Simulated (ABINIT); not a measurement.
**Optical-spectrum calculation, with input and output: C (part 2 of 2)**

Continued. System: C (Fd-3m, 2 atoms in the cell). Method: Kohn-Sham DFT of a periodic cell, PBE, PseudoDojo NC SR PBE v0.4.1 standard, no spin polarisation (ABINIT 10.8.3); cutoff 843.55 eV, 8×8×8 k-mesh, fixed occupations. The structure derives from an entry of the Crystallography Open Database.

Geometry of the input (Å; fractional positions):
```
0.0000  1.7834  1.7834
1.7834  0.0000  1.7834
1.7834  1.7834  0.0000
C  0.7500  0.7500  0.7500
C  0.5000  0.5000  0.5000
```

**Output, continued**
```
     iter   Etot(hartree)      deltaE(h)  residm     vres2
 ETOT  1  -12.022758659286    -1.202E+01 1.238E-01 2.446E+01
 ETOT  2  -12.034957129617    -1.220E-02 4.630E-05 1.877E-01
 ETOT  3  -12.035002439718    -4.531E-05 2.983E-06 9.244E-04
 ETOT  4  -12.035002591818    -1.521E-07 1.017E-07 1.820E-05
 ETOT  5  -12.035002594124    -2.306E-09 2.148E-09 2.942E-08
 ETOT  6  -12.035002594140    -1.607E-11 1.357E-10 8.293E-11
 ETOT  7  -12.035002594140    -2.451E-13 3.056E-12 3.532E-13

 At SCF step    7       vres2   =  3.53E-13 < tolvrs=  1.00E-12 =>converged.

 Cartesian components of stress tensor (hartree/bohr^3)
  sigma(1 1)=  1.37916761E-04  sigma(3 2)=  0.00000000E+00
  sigma(2 2)=  1.37916761E-04  sigma(3 1)=  0.00000000E+00
  sigma(3 3)=  1.37916761E-04  sigma(2 1)=  0.00000000E+00

--- !ResultsGS
iteration_state: {dtset: 1, }
comment   : Summary of ground state results
lattice_vectors:
- [  0.0000000,   3.3700809,   3.3700809, ]
- [  3.3700809,   0.0000000,   3.3700809, ]
- [  3.3700809,   3.3700809,   0.0000000, ]
lattice_lengths: [   4.76601,    4.76601,    4.76601, ]
lattice_angles: [ 60.000,  60.000,  60.000, ] # degrees, (23, 13, 12)
lattice_volume:   7.6551017E+01
convergence: {deltae: -2.451E-13, res2:  3.532E-13, residm:  3.056E-12, diffor: null, }
etotal    :  -1.20350026E+01
entropy   :   0.00000000E+00
fermie    :   3.71625940E-01
cartesian_stress_tensor: # hartree/bohr^3
- [  1.37916761E-04,   0.00000000E+00,   0.00000000E+00, ]
- [  0.00000000E+00,   1.37916761E-04,   0.00000000E+00, ]
- [  0.00000000E+00,   0.00000000E+00,   1.37916761E-04, ]
pressure_GPa:  -4.0577E+00
xred      :
- [  7.5000E-01,   7.5000E-01,   7.5000E-01,  C]
- [  5.0000E-01,   5.0000E-01,   5.0000E-01,  C]
cartesian_forces: # hartree/bohr
- [  6.99112174E-29,  -2.99619503E-29,  -4.99365838E-29, ]
- [ -6.99112174E-29,   2.99619503E-29,   4.99365838E-29, ]
force_length_stats: {min:   9.09887860E-29, max:   9.09887860E-29, mean:   9.09887860E-29, }
...

 Integrated electronic density in atomic spheres:
 ------------------------------------------------
 Atom  Sphere_radius  Integrated_density
    1        2.00000          4.70149057
    2        2.00000          4.70149057
================================================================================

 ----iterations are completed or convergence reached----

 Mean square residual over all n,k,spin=   17.630E-15; max=  30.557E-13
 reduced coordinates (array xred) for    2 atoms
       0.750000000000      0.750000000000      0.750000000000
       0.500000000000      0.500000000000      0.500000000000
 rms dE/dt=  1.7810E-28; max dE/dt=  2.6926E-28; dE/dt below (all hartree)
    1       0.000000000000     -0.000000000000     -0.000000000000
    2      -0.000000000000      0.000000000000      0.000000000000

 cartesian coordinates (angstrom) at end:
    1      2.67505500001981     2.67505500001981     2.67505500001981
    2      1.78337000001321     1.78337000001321     1.78337000001321

 cartesian forces (hartree/bohr) at end:
    1      0.00000000000000    -0.00000000000000    -0.00000000000000
    2     -0.00000000000000     0.00000000000000     0.00000000000000
 frms,max,avg= 5.2532400E-29 6.9911217E-29   0.000E+00  0.000E+00  0.000E+00 h/b

 cartesian forces (eV/Angstrom) at end:
    1      0.00000000000000    -0.00000000000000    -0.00000000000000
    2     -0.00000000000000     0.00000000000000     0.00000000000000
 frms,max,avg= 2.7013246E-27 3.5949793E-27   0.000E+00  0.000E+00  0.000E+00 e/A
 length scales=  4.766014088376  4.766014088376  4.766014088376 bohr
              =  2.522066040700  2.522066040700  2.522066040700 angstroms
 Fermi (or HOMO) energy (hartree) =   0.37163   Average Vxc (hartree)=  -0.49372
 Eigenvalues (hartree) for nkpt=  60  k points:
 kpt#   1, nband=  4, wtk=  0.01172, kpt= -0.0625 -0.1250  0.0000 (reduced coord)
  -0.39695    0.31036    0.33766    0.35863
 prteigrs : prtvol=0 or 1, do not print more k-points.

--- !EnergyTerms
iteration_state     : {dtset: 1, }
comment             : Components of total free energy in Hartree
kinetic             :  8.45967439818461E+00
hartree             :  9.64960943666705E-01
xc                  : -4.33908133896804E+00
Ewald energy        : -1.27873442426047E+01
psp_core            :  9.01561743056920E-01
local_psp           : -4.67824329925404E+00
non_local_psp       : -5.56530798221534E-01
total_energy        : -1.20350025941401E+01
total_energy_eV     : -3.27489104060529E+02
band_energy         :  3.85585969207757E-01
...

 Cartesian components of stress tensor (hartree/bohr^3)
  sigma(1 1)=  1.37916761E-04  sigma(3 2)=  0.00000000E+00
  sigma(2 2)=  1.37916761E-04  sigma(3 1)=  0.00000000E+00
  sigma(3 3)=  1.37916761E-04  sigma(2 1)=  0.00000000E+00

-Cartesian components of stress tensor (GPa)         [Pressure= -4.0577E+00 GPa]
- sigma(1 1)=  4.05765121E+00  sigma(3 2)=  0.00000000E+00
- sigma(2 2)=  4.05765121E+00  sigma(3 1)=  0.00000000E+00
- sigma(3 3)=  4.05765121E+00  sigma(2 1)=  0.00000000E+00

================================================================================
== DATASET  2 ==================================================================

--- !DatasetInfo
iteration_state: {dtset: 2, }
dimensions: {natom: 2, nkpt: 60, mband: 20, nsppol: 1, nspinor: 1, nspden: 1, mpw: 640, }
cutoff_energies: {ecut:  31.0, pawecutdg:  -1.0, }
electrons: {nelect:   8.00000000E+00, charge:   0.00000000E+00, occopt:   1.00000000E+00, tsmear:   1.00000000E-02, }
meta: {optdriver: 0, ionmov: 0, optcell: 0, iscf: -2, paral_kgb: 0, }
...

 mkfilename : getden/=0, take file _DEN from output of DATASET   1.

 Exchange-correlation functional for the present dataset will be:
  GGA: Perdew-Burke-Ernzerhof functional - ixc=11
  J.P.Perdew, K.Burke, M.Ernzerhof, PRL 77, 3865 (1996)

 Real(R)+Recip(G) space primitive vectors, cartesian coordinates (Bohr,Bohr^-1):
 R(1)=  0.0000000  3.3700809  3.3700809  G(1)= -0.1483644  0.1483644  0.1483644
 R(2)=  3.3700809  0.0000000  3.3700809  G(2)=  0.1483644 -0.1483644  0.1483644
 R(3)=  3.3700809  3.3700809  0.0000000  G(3)=  0.1483644  0.1483644 -0.1483644
 Unit cell volume ucvol=  7.6551017E+01 bohr^3
 Angles (23,13,12)=  6.00000000E+01  6.00000000E+01  6.00000000E+01 degrees

 getcut: wavevector=  0.0000  0.0000  0.0000  ngfft=  24  24  24
         ecut(hartree)=     31.000   => boxcut(ratio)=   2.00914
--------------------------------------------------------------------------------

================================================================================
 Non-SCF case, kpt    1 ( -0.06250 -0.12500  0.00000), residuals and eigenvalues=
  2.35E-13  1.23E-13  1.54E-13  1.19E-13  1.57E-13  6.42E-13  5.01E-13  8.32E-13
  3.92E-13  9.27E-13  5.01E-13  5.15E-14  1.88E-13  5.00E-13  5.62E-13  2.85E-13
  5.40E-13  8.14E-13  1.29E-05  4.05E-05
 -3.9695E-01  3.1036E-01  3.3766E-01  3.5863E-01  5.8732E-01  6.3710E-01
  6.3901E-01  8.7595E-01  1.1110E+00  1.1939E+00  1.3238E+00  1.3917E+00
  1.4902E+00  1.5715E+00  1.7800E+00  2.0686E+00  2.0724E+00  2.0966E+00
  2.7247E+00  2.7662E+00
 prteigrs : prtvol=0 or 1, do not print more k-points.

--- !ResultsGS
iteration_state: {dtset: 2, }
comment   : Summary of ground state results
lattice_vectors:
- [  0.0000000,   3.3700809,   3.3700809, ]
- [  3.3700809,   0.0000000,   3.3700809, ]
- [  3.3700809,   3.3700809,   0.0000000, ]
lattice_lengths: [   4.76601,    4.76601,    4.76601, ]
lattice_angles: [ 60.000,  60.000,  60.000, ] # degrees, (23, 13, 12)
lattice_volume:   7.6551017E+01
convergence: {deltae:  0.000E+00, res2:  0.000E+00, residm:  9.945E-13, diffor:  0.000E+00, }
etotal    :  -1.20350026E+01
entropy   :   0.00000000E+00
fermie    :   3.71625940E-01
cartesian_stress_tensor: null
pressure_GPa: null
xred      :
- [  7.5000E-01,   7.5000E-01,   7.5000E-01,  C]
- [  5.0000E-01,   5.0000E-01,   5.0000E-01,  C]
cartesian_forces: null
force_length_stats: {min: null, max: null, mean: null, }
...

 Integrated electronic density in atomic spheres:
 ------------------------------------------------
 Atom  Sphere_radius  Integrated_density
    1        2.00000          4.70149057
    2        2.00000          4.70149057
================================================================================

 ----iterations are completed or convergence reached----

 Mean square residual over all n,k,spin=   36.885E-14; max=  99.450E-14
 reduced coordinates (array xred) for    2 atoms
       0.750000000000      0.750000000000      0.750000000000
       0.500000000000      0.500000000000      0.500000000000

 cartesian coordinates (angstrom) at end:
    1      2.67505500001981     2.67505500001981     2.67505500001981
    2      1.78337000001321     1.78337000001321     1.78337000001321
 length scales=  4.766014088376  4.766014088376  4.766014088376 bohr
              =  2.522066040700  2.522066040700  2.522066040700 angstroms
 Eigenvalues (hartree) for nkpt=  60  k points:
 kpt#   1, nband= 20, wtk=  0.01172, kpt= -0.0625 -0.1250  0.0000 (reduced coord)
  -0.39695    0.31036    0.33766    0.35863    0.58732    0.63710    0.63901    0.87595
   1.11102    1.19388    1.32377    1.39171    1.49019    1.57147    1.78000    2.06855
   2.07237    2.09658    2.72471    2.76618
 prteigrs : prtvol=0 or 1, do not print more k-points.

================================================================================
== DATASET  3 ==================================================================

--- !DatasetInfo
iteration_state: {dtset: 3, }
dimensions: {natom: 2, nkpt: 60, mband: 16, nsppol: 1, nspinor: 1, nspden: 1, mpw: 640, }
cutoff_energies: {ecut:  31.0, pawecutdg:  -1.0, }
electrons: {nelect:   8.00000000E+00, charge:   0.00000000E+00, occopt:   1.00000000E+00, tsmear:   1.00000000E-02, }
meta: {optdriver: 8, wfk_task: 7, }
...

 mkfilename : getwfk/=0, take file _WFK from output of DATASET   2.

 Exchange-correlation functional for the present dataset will be:
  GGA: Perdew-Burke-Ernzerhof functional - ixc=11
  J.P.Perdew, K.Burke, M.Ernzerhof, PRL 77, 3865 (1996)

--------------------------------------------------------------------------------

 Computation of velocity matrix elements (DDK)

 Parameters extracted from the Abinit header:
    ecut:     31.0
    nkpt:    2048
    mband:   20
    nsppol:  1
    nspinor: 1
    useylm:  0
    inclvkb: 2
    bmin: 1, bmax: 20
    Computing diagonal and off-diagonal matrix elements
    Between band index bmin: 1, bmax: 20

== END DATASET(S) ==============================================================
================================================================================

 -outvars: echo values of variables after computation  --------
            acell      4.7660140884E+00  4.7660140884E+00  4.7660140884E+00 Bohr
           etotal1    -1.2035002594E+01
           etotal3     0.0000000000E+00
            fcart1     6.9911217366E-29 -2.9961950300E-29 -4.9936583833E-29
                      -6.9911217366E-29  2.9961950300E-29  4.9936583833E-29
            fcart3     0.0000000000E+00  0.0000000000E+00  0.0000000000E+00
                       0.0000000000E+00  0.0000000000E+00  0.0000000000E+00
            rprim      0.0000000000E+00  7.0710678120E-01  7.0710678120E-01
                       7.0710678120E-01  0.0000000000E+00  7.0710678120E-01
                       7.0710678120E-01  7.0710678120E-01  0.0000000000E+00
           strten1     1.3791676142E-04  1.3791676142E-04  1.3791676142E-04
                       0.0000000000E+00  0.0000000000E+00  0.0000000000E+00
           strten3     0.0000000000E+00  0.0000000000E+00  0.0000000000E+00
                       0.0000000000E+00  0.0000000000E+00  0.0000000000E+00
           xangst      2.6750550000E+00  2.6750550000E+00  2.6750550000E+00
                       1.7833700000E+00  1.7833700000E+00  1.7833700000E+00
             xred      7.5000000000E-01  7.5000000000E-01  7.5000000000E-01
                       5.0000000000E-01  5.0000000000E-01  5.0000000000E-01
 Calculation completed.
```

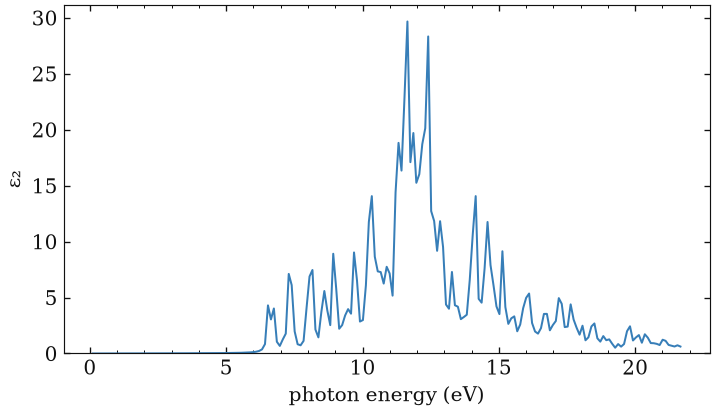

Imaginary part of the dielectric function (first component that the program prints). The highest peak, 29.7, lies at 11.65 eV.
